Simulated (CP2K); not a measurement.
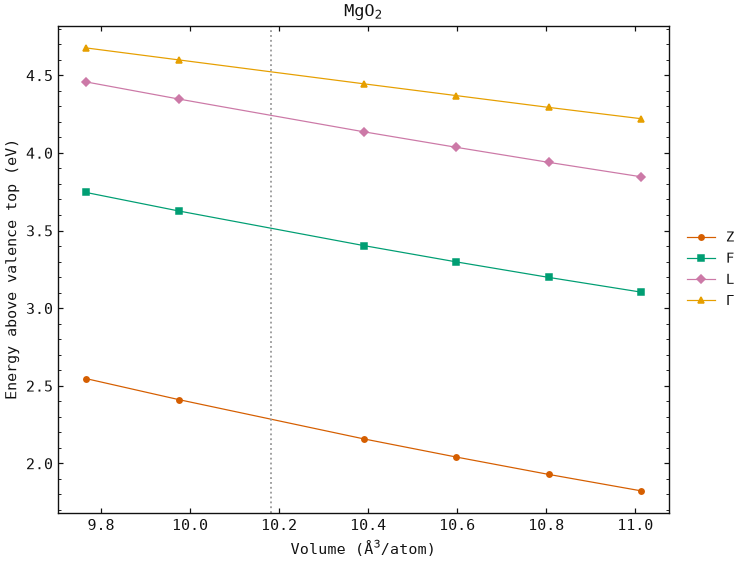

Lowest conduction level at each named k point, counted from the valence-band top at Z. In reduced coordinates of the cell that was run, Z is (0.5, 0.5, 0.5), F is (0.5, 0.5, 0) and L is (0.5, 0, 0). One run is left out (dotted line).

System: MgO$_{2}$, space group R-3m (No. 166), 3 atoms in the primitive cell. The cell is scaled at fixed shape and fractional positions. At 10.39 Å³/atom, a = 3.210 Å, c = 10.482 Å (hexagonal axes). Level of theory: PBEsol, POTENTIAL_UZH Mg GTH-PBE-q10, O GTH-PBE-q6; TZVP-MOLOPT-PBE-GTH basis, no spin polarisation, no spin-orbit coupling, 10×10×10 k mesh; code CP2K.

```csv
volume,Z (eV),F (eV),L (eV),Γ (eV)
9.77 Å³/atom,2.55,3.74,4.46,4.68
9.97 Å³/atom,2.41,3.63,4.35,4.60
10.39 Å³/atom,2.16,3.40,4.14,4.45
10.60 Å³/atom,2.04,3.30,4.04,4.37
10.81 Å³/atom,1.93,3.20,3.94,4.29
11.01 Å³/atom,1.82,3.10,3.85,4.22
```

**What does the missing run, at 10.18 Å³/atom, give?**

Fits through the other points against the logarithm of the volume give 2.29 eV at Z, 3.52 eV at F, 4.24 eV at L and 4.52 eV at Γ (straight lines). The run itself gives 2.28, 3.51, 4.24 and 4.52 eV, within 0.01 eV of the estimates.

**Which of these conduction levels is lowest, and does that change?**

The lowest is the one at Z, over the whole range, so among these points the gap stays direct.

The potentials were made for another functional. The basis of atomic orbitals isn't converged, which shifts gaps and empty levels. LDA, GGA and most meta-GGA functionals understate gaps. The cell comes from a database of computed structures, and whether it is the stable form of this composition wasn't checked.

Time and hardware: 7 timed runs behind this (PBEsol single point; inputs of 3 atoms) needed 38 to 58 s of wall time each (median 40 s), on one thread of Arm Neoverse V2. Launch command of the longest: `OMP_NUM_THREADS=1 cp2k.psmp -i mgo2_scf.inp -o mgo2_scf.out`. The hosts were shared with other jobs.
